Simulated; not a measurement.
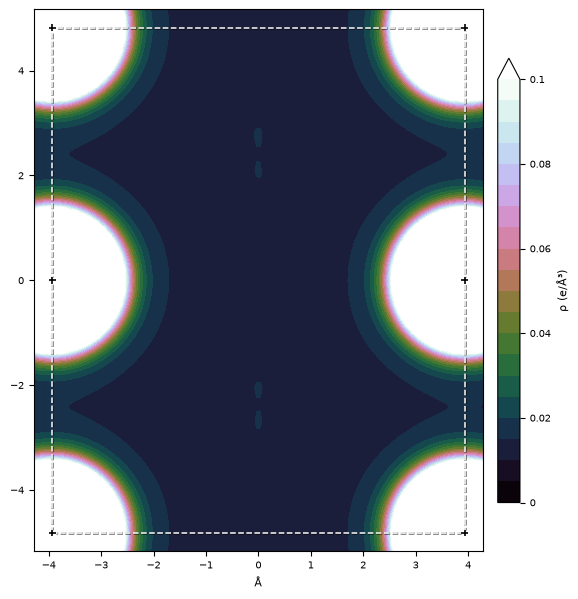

The valence pseudo-density on a plane through atoms (crosses mark nuclei in the plane).

Method: DFT PBEsol, scalar-relativistic, plane waves, PAW.

Candidates:
A. Rb, a = 7.87 Å, b = 7.87 Å, c = 9.64 Å, α = 90.00°, β = 90.00°, γ = 120.00°. Space group Im-3m.
B. Bi, a = 3.92 Å, b = 3.92 Å, c = 3.92 Å, α = 90.00°, β = 90.00°, γ = 90.00°. Space group Im-3m; a cell that goes back to a database of computed crystals (as listed there, or changed since), not necessarily the ambient phase; computed without spin polarisation.

> Which candidate gave the map?

Candidate A: Rb on the (100) plane of the calculation cell, which holds Rb. Rb–Rb (4.82 Å): ρ is about 0.02 e/Å³ halfway.

Timing: of two timed runs behind this (PBEsol cell relaxation), the shorter took 13 s of wall time and the longer 48 s, on one thread of AMD EPYC 7R43 (Zen 3) or Arm Neoverse V1. The hosts were shared, and the program was a development build.
